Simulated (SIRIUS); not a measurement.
AgRh

```xyz
2
Lattice="2.7776 0.0000 0.0000 -1.3888 2.4055 0.0000 0.0000 0.0000 4.8086" Properties=species:S:1:pos:R:3 pbc="T T T"
Ag    1.3197    2.3939    2.4209
Rh    1.4279    0.7566    4.7660
```

Space group P1; a cell that goes back to a database of computed crystals (as listed there, or changed since), not necessarily the ambient phase; not relaxed (largest force 0.4 eV/Å).

All numbers below come from Kohn-Sham DFT of a periodic cell, PBEsol, all-electron FP-LAPW (SIRIUS 7.12.0).

What will maps of the electron density show?

Answer. Ag–Rh (2.78 Å): ρ is about 0.29 e/Å³ halfway.
Ag–Rh (2.88 Å): ρ at the midpoint is about 0.24 e/Å³.

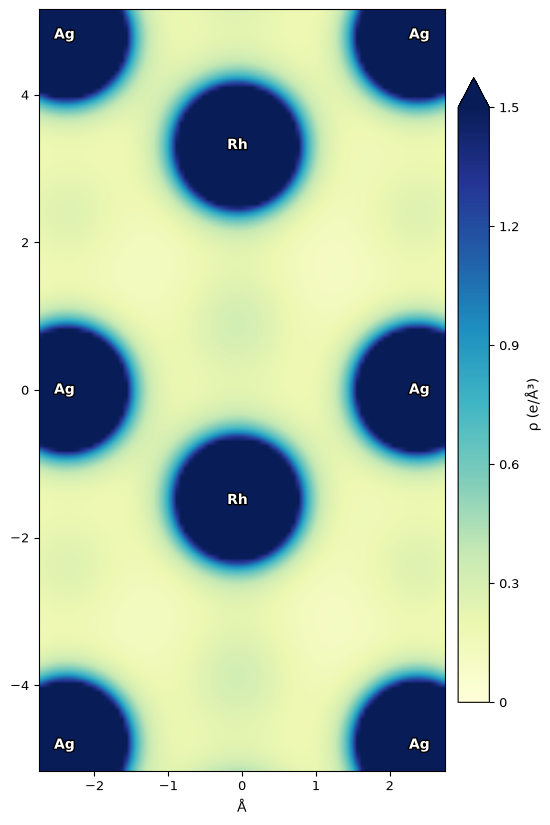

Computed electron density on the (110) plane of the conventional cell. 

The calculation treats all electrons.

Run time: the PBEsol single point behind this (2 atoms in its input) took 3.9 min of wall time on one thread of Arm Neoverse V2. The host was shared with other jobs, which can slow a run.
